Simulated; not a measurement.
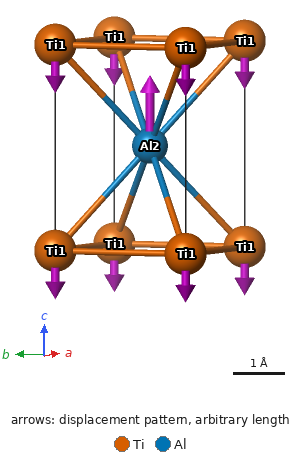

One vibrational mode of crystalline TiAl at the zone centre. Displacements are drawn as purple arrows; their common scale and sign are arbitrary. A ball-and-stick model of the cell of the calculation, seen from a free direction.

All numbers below come from DFT PBE, scalar-relativistic, plane waves, PAW. Settings: plane-wave cutoff 420 eV; k-point mesh 20 × 20 × 14; occupations fermi dirac; smearing width 0.15 eV; no spin polarisation.

The frequencies depend somewhat on the k-mesh and the smearing.

**Describe the mode and give its frequency.**

This is the A₂u mode at 302 cm⁻¹, the highest optical level, infrared-active by symmetry. The Al sublattice moves against the Ti sublattice, along c; the kinetic energy is shared as Al 64 %, Ti 36 %. In this calculation the crystal has no gap, so free carriers would screen its infrared response.

Cost: the PBE phonon run behind this took 55 min of wall time on one thread of Intel Xeon at 2.7 GHz, with a peak memory of 2.1 GiB. The host was shared, and the program was a development build.
